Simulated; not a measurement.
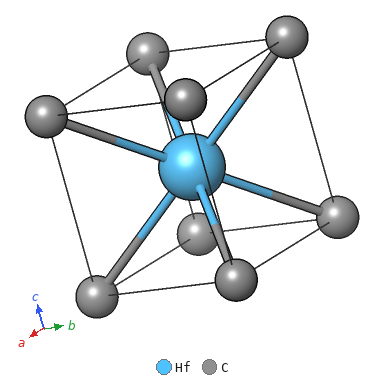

System: HfC, space group Fm-3m (No. 225). The picture shows the cell.

Structure:
```
CELL_PARAMETERS angstrom
0.00000 2.32500 2.32500
2.32500 0.00000 2.32500
2.32500 2.32500 0.00000
ATOMIC_POSITIONS crystal
Hf 0.50000 0.50000 0.50000
C 0.00000 0.00000 0.00000
```

Method: all atoms of one element of a crystal moved along a line, all else fixed, by plane-wave density functional theory with PAW datasets, free energies less that of the undisturbed cell; scalar-relativistic. Level: PBEsol, no spin polarisation.

```tsv
setting	value
wave cutoff	420 eV
k mesh	18×18×18
occupations	Gaussian
smearing width	0.15 eV
k shift	(0, 0, 0) (mesh steps)
start	as given
moved element	C
direction	(0, 0, 1) (Cartesian unit vector)
```

What does the calculation give for the energy change and force along the direction (sum over moved atoms) against displacement? The displacement takes the values −0.300, −0.150, 0.000, 0.225 Å.

The energy rises on both sides of the starting structure, which is therefore the lowest of these points. The energy change is 0.3938 eV/cell at displacement −0.300 Å and 0.2011 eV/cell at 0.225 Å; the lowest computed point is at displacement 0.000 Å (0.0000 eV/cell), and no other minimum shows among the points. The force along the direction (sum over moved atoms) falls from 3.17 eV/Å at displacement −0.300 Å to −2.01 eV/Å at 0.225 Å, and changes sign near 0.00 Å.

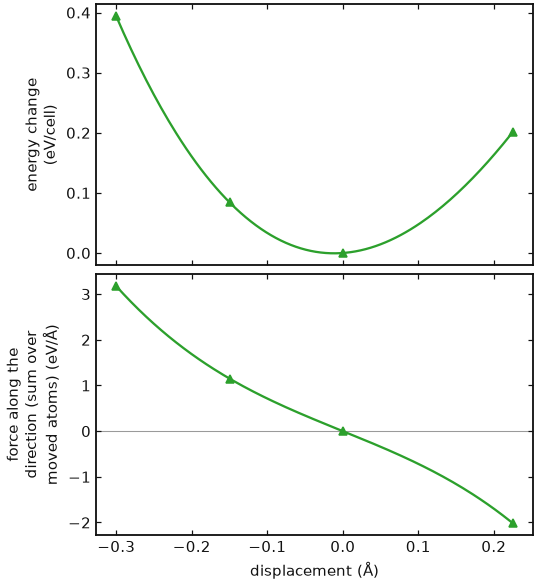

Limits of the calculation: reference crystal is not relaxed.

Cost: 4 of the runs behind this (PBEsol single point; inputs of 2 atoms) needed 8.2 to 19 s of wall time each, on one thread of Arm Neoverse V1 (where recorded). Some hosts were shared with other jobs. The program was a development build.
